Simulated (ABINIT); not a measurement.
Run report: WO3, single-point calculation (part 2 of 2)

The same run, continued: WO3 (P6/mmm, 12 atoms in the cell); Kohn-Sham DFT of a periodic cell, PBE, JTH PAW PBE v2.0, no spin polarisation (ABINIT 10.8.3); cutoff 625.86 eV, 4×4×7 k-mesh, fermi-dirac of 0.05 eV. The structure derives from an entry of the Crystallography Open Database.

Geometry of the input (Å; fractional positions):
```
7.2980  0.0000  0.0000
-3.6490  6.3203  0.0000
0.0000  0.0000  3.8990
W  0.0000  0.5000  0.0000
W  0.5000  0.5000  0.0000
W  0.5000  0.0000  0.0000
O  0.4240  0.2120  0.0000
O  0.2120  0.7880  0.0000
O  0.7880  0.5760  0.0000
O  0.5760  0.7880  0.0000
O  0.7880  0.2120  0.0000
O  0.2120  0.4240  0.0000
O  0.0000  0.5000  0.5000
O  0.5000  0.5000  0.5000
O  0.5000  0.0000  0.5000
```

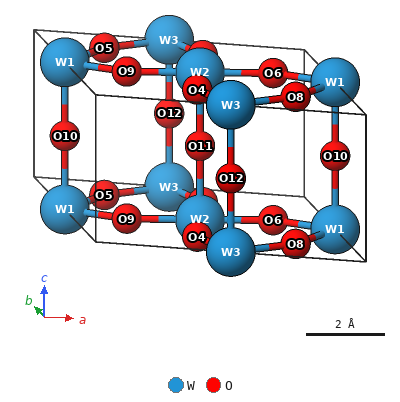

Figure 1. The structure (ball-and-stick view of the cell of the calculation, seen slightly off an axis; atoms are numbered from 1 in the order of the input). An atom can appear more than once, as a periodic image.

Output, continued:
```
--- !ResultsGS
iteration_state: {dtset: 1, }
comment   : Summary of ground state results
lattice_vectors:
- [ 13.7912213,   0.0000000,   0.0000000, ]
- [ -6.8956106,  11.9435480,   0.0000000, ]
- [  0.0000000,   0.0000000,   7.3680422, ]
lattice_lengths: [  13.79122,   13.79122,    7.36804, ]
lattice_angles: [ 90.000,  90.000, 120.000, ] # degrees, (23, 13, 12)
lattice_volume:   1.2136353E+03
convergence: {deltae:  1.688E-11, res2:  4.316E-10, residm:  2.012E-05, diffor: null, }
etotal    :  -3.52670700E+02
entropy   :   0.00000000E+00
fermie    :   3.68192363E-02
cartesian_stress_tensor: # hartree/bohr^3
- [ -3.56256143E-04,   0.00000000E+00,   0.00000000E+00, ]
- [  0.00000000E+00,  -3.56256144E-04,   0.00000000E+00, ]
- [  0.00000000E+00,   0.00000000E+00,   2.77091940E-04, ]
pressure_GPa:   4.2702E+00
xred      :
- [ -1.5110E-17,   5.0000E-01,   0.0000E+00,  W]
- [  5.0000E-01,   5.0000E-01,   0.0000E+00,  W]
- [  5.0000E-01,   0.0000E+00,   0.0000E+00,  W]
- [  4.2400E-01,   2.1200E-01,   0.0000E+00,  O]
- [  2.1200E-01,   7.8800E-01,   0.0000E+00,  O]
- [  7.8800E-01,   5.7600E-01,   0.0000E+00,  O]
- [  5.7600E-01,   7.8800E-01,   0.0000E+00,  O]
- [  7.8800E-01,   2.1200E-01,   0.0000E+00,  O]
- [  2.1200E-01,   4.2400E-01,   0.0000E+00,  O]
- [ -1.5110E-17,   5.0000E-01,   5.0000E-01,  O]
- [  5.0000E-01,   5.0000E-01,   5.0000E-01,  O]
- [  5.0000E-01,   0.0000E+00,   5.0000E-01,  O]
cartesian_forces: # hartree/bohr
- [  3.61400724E-20,   3.61400724E-20,  -0.00000000E+00, ]
- [  3.61400724E-20,   3.61400724E-20,  -0.00000000E+00, ]
- [  3.61400724E-20,   3.61400724E-20,  -0.00000000E+00, ]
- [ -2.48261132E-03,  -1.43333631E-03,  -0.00000000E+00, ]
- [ -2.48261132E-03,   1.43333631E-03,  -0.00000000E+00, ]
- [  3.61400724E-20,   2.86667262E-03,  -0.00000000E+00, ]
- [  2.48261132E-03,   1.43333631E-03,  -0.00000000E+00, ]
- [  2.48261132E-03,  -1.43333631E-03,  -0.00000000E+00, ]
- [  3.61400724E-20,  -2.86667262E-03,  -0.00000000E+00, ]
- [  3.61400724E-20,   3.61400724E-20,  -0.00000000E+00, ]
- [  3.61400724E-20,   3.61400724E-20,  -0.00000000E+00, ]
- [  3.61400724E-20,   3.61400724E-20,  -0.00000000E+00, ]
force_length_stats: {min:   5.11097806E-20, max:   2.86667262E-03, mean:   1.43333631E-03, }
...

 Integrated electronic density in atomic spheres:
 ------------------------------------------------
 Atom  Sphere_radius  Integrated_density
    1        2.41189         11.92939806
    2        2.41189         11.92939806
    3        2.41189         11.92939806
    4        1.41465          4.62584142
    5        1.41465          4.62584142
    6        1.41465          4.62584142
    7        1.41465          4.62584142
    8        1.41465          4.62584142
    9        1.41465          4.62584142
   10        1.41465          4.60447185
   11        1.41465          4.60447185
   12        1.41465          4.60447185

================================================================================

 ----iterations are completed or convergence reached----

 Mean square residual over all n,k,spin=   96.055E-09; max=  20.120E-06
 reduced coordinates (array xred) for   12 atoms
      -0.000000000000      0.500000000000      0.000000000000
       0.500000000000      0.500000000000      0.000000000000
       0.500000000000      0.000000000000      0.000000000000
       0.424000000000      0.212000000000      0.000000000000
       0.212000000000      0.788000000000      0.000000000000
       0.788000000000      0.576000000000      0.000000000000
       0.576000000000      0.788000000000      0.000000000000
       0.788000000000      0.212000000000      0.000000000000
       0.212000000000      0.424000000000      0.000000000000
      -0.000000000000      0.500000000000      0.500000000000
       0.500000000000      0.500000000000      0.500000000000
       0.500000000000      0.000000000000      0.500000000000
 rms dE/dt=  1.6140E-02; max dE/dt=  3.4238E-02; dE/dt below (all hartree)
    1       0.000000000000      0.000000000000      0.000000000000
    2       0.000000000000      0.000000000000      0.000000000000
    3       0.000000000000      0.000000000000      0.000000000000
    4       0.034238241985     -0.000000000000      0.000000000000
    5       0.034238241985     -0.034238241985      0.000000000000
    6       0.000000000000     -0.034238241985      0.000000000000
    7      -0.034238241985      0.000000000000      0.000000000000
    8      -0.034238241985      0.034238241985      0.000000000000
    9       0.000000000000      0.034238241985      0.000000000000
   10       0.000000000000      0.000000000000      0.000000000000
   11       0.000000000000      0.000000000000      0.000000000000
   12       0.000000000000      0.000000000000      0.000000000000

 cartesian coordinates (angstrom) at end:
    1     -1.82450000000000     3.16012669846620     0.00000000000000
    2      1.82450000000000     3.16012669846620     0.00000000000000
    3      3.64900000000000     0.00000000000000     0.00000000000000
    4      2.32076400000000     1.33989372014967     0.00000000000000
    5     -1.32823600000000     4.98035967678273     0.00000000000000
    6      3.64900000000000     3.64046595663306     0.00000000000000
    7      1.32823600000000     4.98035967678273     0.00000000000000
    8      4.97723600000000     1.33989372014967     0.00000000000000
    9      0.00000000000000     2.67978744029934     0.00000000000000
   10     -1.82450000000000     3.16012669846620     1.94950000000000
   11      1.82450000000000     3.16012669846620     1.94950000000000
   12      3.64900000000000     0.00000000000000     1.94950000000000

 cartesian forces (hartree/bohr) at end:
    1      0.00000000000000     0.00000000000000    -0.00000000000000
    2      0.00000000000000     0.00000000000000    -0.00000000000000
    3      0.00000000000000     0.00000000000000    -0.00000000000000
    4     -0.00248261131650    -0.00143333631185    -0.00000000000000
    5     -0.00248261131650     0.00143333631185    -0.00000000000000
    6      0.00000000000000     0.00286667262370    -0.00000000000000
    7      0.00248261131650     0.00143333631185    -0.00000000000000
    8      0.00248261131650    -0.00143333631185    -0.00000000000000
    9      0.00000000000000    -0.00286667262370    -0.00000000000000
   10      0.00000000000000     0.00000000000000    -0.00000000000000
   11      0.00000000000000     0.00000000000000    -0.00000000000000
   12      0.00000000000000     0.00000000000000    -0.00000000000000
 frms,max,avg= 1.1703142E-03 2.8666726E-03   0.000E+00  0.000E+00  0.000E+00 h/b

 cartesian forces (eV/Angstrom) at end:
    1      0.00000000000000     0.00000000000000    -0.00000000000000
    2      0.00000000000000     0.00000000000000    -0.00000000000000
    3      0.00000000000000     0.00000000000000    -0.00000000000000
    4     -0.12766100672108    -0.07370511659411    -0.00000000000000
    5     -0.12766100672108     0.07370511659411    -0.00000000000000
    6      0.00000000000000     0.14741023318822    -0.00000000000000
    7      0.12766100672108     0.07370511659411    -0.00000000000000
    8      0.12766100672108    -0.07370511659411    -0.00000000000000
    9      0.00000000000000    -0.14741023318822    -0.00000000000000
   10      0.00000000000000     0.00000000000000    -0.00000000000000
   11      0.00000000000000     0.00000000000000    -0.00000000000000
   12      0.00000000000000     0.00000000000000    -0.00000000000000
 frms,max,avg= 6.0179976E-02 1.4741023E-01   0.000E+00  0.000E+00  0.000E+00 e/A
 length scales= 13.791221266875 13.791221266875  7.368042164914 bohr
              =  7.298000000000  7.298000000000  3.899000000000 angstroms
 Fermi (or HOMO) energy (eV) =   1.00190   Average Vxc (eV)=  -9.00550
 Eigenvalues (   eV  ) for nkpt=  16  k points:
 kpt#   1, nband= 58, wtk=  0.00893, kpt=  0.0000  0.0000  0.0000 (reduced coord)
 -74.25554  -74.25316  -74.25316  -38.53485  -38.52305  -38.52305  -38.43863  -38.39782
 -38.39782  -38.34180  -38.33415  -38.33415  -17.94692  -17.42852  -17.42852  -16.70832
 -16.70832  -16.69101  -15.94958  -15.86606  -15.86606   -6.49939   -6.31264   -6.31264
  -5.14651   -3.25381   -3.04122   -3.04122   -2.58254   -2.23517   -2.14594   -2.11139
  -2.11139   -1.89360   -1.89360   -1.79910   -1.79910   -0.94962   -0.94962   -0.81058
  -0.63390   -0.63390   -0.55486   -0.55486   -0.38433   -0.23850   -0.19558   -0.19558
   1.28029    1.39423    1.39423    3.11003    3.11003    4.76380    4.87051    4.87051
   5.02317    6.53991
 prteigrs : prtvol=0 or 1, do not print more k-points.

--- !EnergyTerms
iteration_state     : {dtset: 1, }
comment             : Components of total free energy in Hartree
kinetic             :  8.76139754779798E+01
hartree             :  1.49837663415512E+02
xc                  : -4.93153884473182E+01
Ewald energy        : -1.79535367266318E+02
psp_core            :  1.44395052971652E+01
local_psp           : -3.96788386605430E+02
PAW spherical_terms :  2.10773143959818E+01
internal            : -3.52670683732427E+02
'-kT*entropy'       : -6.84282207788763E-06
total_energy        : -3.52670690575249E+02
total_energy_eV     : -9.59665837887995E+03
...

--- !EnergyTermsDC
iteration_state     : {dtset: 1, }
comment             : '"Double-counting" decomposition of free energy'
band_energy         : -5.78389522342735E+01
Ewald energy        : -1.79535367266318E+02
psp_core            :  1.44395052971652E+01
xc_dc               : -1.52209565628246E+02
PAW spherical_terms :  2.24736871259480E+01
internal            : -3.52670692705724E+02
'-kT*entropy'       : -6.84282207788763E-06
total_energy_dc     : -3.52670699548546E+02
total_energy_dc_eV  : -9.59665862305580E+03
...

--- !EnergyTermsWithPAWCore
iteration_state     : {dtset: 1, }
comment             : 'Components of total free energy, including PAW core contributions'
Total energy        : -4.91063775984383E+04
Total energy DC     : -4.91063776074116E+04
Total energy (eV)   : -1.33625260797209E+06
Total energy DC (eV): -1.33625260821627E+06
...

 Cartesian components of stress tensor (hartree/bohr^3)
  sigma(1 1)= -3.56256143E-04  sigma(3 2)=  0.00000000E+00
  sigma(2 2)= -3.56256144E-04  sigma(3 1)=  0.00000000E+00
  sigma(3 3)=  2.77091940E-04  sigma(2 1)=  0.00000000E+00

-Cartesian components of stress tensor (GPa)         [Pressure=  4.2702E+00 GPa]
- sigma(1 1)= -1.04814176E+01  sigma(3 2)=  0.00000000E+00
- sigma(2 2)= -1.04814176E+01  sigma(3 1)=  0.00000000E+00
- sigma(3 3)=  8.15232634E+00  sigma(2 1)=  0.00000000E+00

== END DATASET(S) ==============================================================
================================================================================

 -outvars: echo values of variables after computation  --------
            acell      1.3791221267E+01  1.3791221267E+01  7.3680421649E+00 Bohr
           etotal     -3.5267069955E+02
            fcart      3.6140072416E-20  3.6140072416E-20 -0.0000000000E+00
                       3.6140072416E-20  3.6140072416E-20 -0.0000000000E+00
                       3.6140072416E-20  3.6140072416E-20 -0.0000000000E+00
                      -2.4826113165E-03 -1.4333363118E-03 -0.0000000000E+00
                      -2.4826113165E-03  1.4333363118E-03 -0.0000000000E+00
                       3.6140072416E-20  2.8666726237E-03 -0.0000000000E+00
                       2.4826113165E-03  1.4333363118E-03 -0.0000000000E+00
                       2.4826113165E-03 -1.4333363118E-03 -0.0000000000E+00
                       3.6140072416E-20 -2.8666726237E-03 -0.0000000000E+00
                       3.6140072416E-20  3.6140072416E-20 -0.0000000000E+00
                       3.6140072416E-20  3.6140072416E-20 -0.0000000000E+00
                       3.6140072416E-20  3.6140072416E-20 -0.0000000000E+00
            rprim      1.0000000000E+00  0.0000000000E+00  0.0000000000E+00
                      -5.0000000000E-01  8.6602540380E-01  0.0000000000E+00
                       0.0000000000E+00  0.0000000000E+00  1.0000000000E+00
           strten     -3.5625614346E-04 -3.5625614388E-04  2.7709194035E-04
                       0.0000000000E+00  0.0000000000E+00  0.0000000000E+00
           xangst     -1.8245000000E+00  3.1601266985E+00  0.0000000000E+00
                       1.8245000000E+00  3.1601266985E+00  0.0000000000E+00
                       3.6490000000E+00  0.0000000000E+00  0.0000000000E+00
                       2.3207640000E+00  1.3398937201E+00  0.0000000000E+00
                      -1.3282360000E+00  4.9803596768E+00  0.0000000000E+00
                       3.6490000000E+00  3.6404659566E+00  0.0000000000E+00
                       1.3282360000E+00  4.9803596768E+00  0.0000000000E+00
                       4.9772360000E+00  1.3398937201E+00  0.0000000000E+00
                       4.7886297871E-17  2.6797874403E+00  0.0000000000E+00
                      -1.8245000000E+00  3.1601266985E+00  1.9495000000E+00
                       1.8245000000E+00  3.1601266985E+00  1.9495000000E+00
                       3.6490000000E+00  0.0000000000E+00  1.9495000000E+00
             xred     -1.5110277470E-17  5.0000000000E-01  0.0000000000E+00
                       5.0000000000E-01  5.0000000000E-01  0.0000000000E+00
                       5.0000000000E-01  0.0000000000E+00  0.0000000000E+00
                       4.2400000000E-01  2.1200000000E-01  0.0000000000E+00
                       2.1200000000E-01  7.8800000000E-01  0.0000000000E+00
                       7.8800000000E-01  5.7600000000E-01  0.0000000000E+00
                       5.7600000000E-01  7.8800000000E-01  0.0000000000E+00
                       7.8800000000E-01  2.1200000000E-01  0.0000000000E+00
                       2.1200000000E-01  4.2400000000E-01  0.0000000000E+00
                      -1.5110277470E-17  5.0000000000E-01  5.0000000000E-01
                       5.0000000000E-01  5.0000000000E-01  5.0000000000E-01
                       5.0000000000E-01  0.0000000000E+00  5.0000000000E-01
 Calculation completed.
```

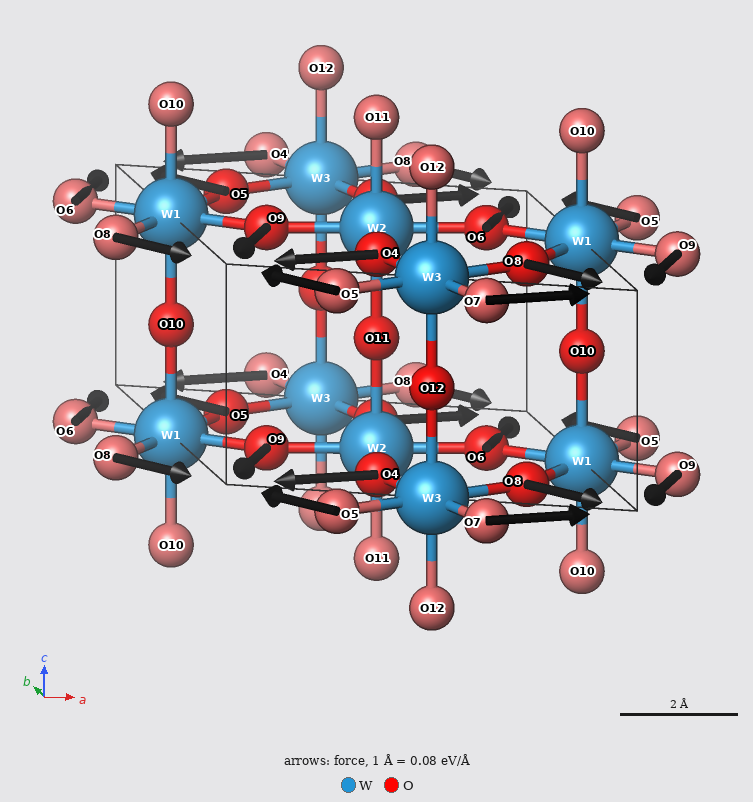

Figure 2. Forces on the atoms as black arrows (ball-and-stick view of the cell of the calculation, seen slightly off an axis; neighbours outside the cell are drawn fainter; atoms are numbered from 1 in the order of the input). The largest act on O4, O5, O6, O7, O8, O9 (0.15 eV/Å). The geometry is not a stationary point of this energy.

Key numbers:

```csv
quantity,value
outcome,converged
space group (tolerance 0.01 Å),P6/mmm (191)
electrons treated,96
free energy,−9596.6586 eV
Fermi energy,1.002 eV
gap on the k-point mesh,0.65 eV
pressure,4.27 GPa
largest force (length of the vector),0.147 eV/Å
wall time,7.7 min
peak memory,0.35 GiB
```

Spin–orbit coupling is left out, which matters for W.

Hardware: one thread of Arm Neoverse V2. The host was shared with other jobs.
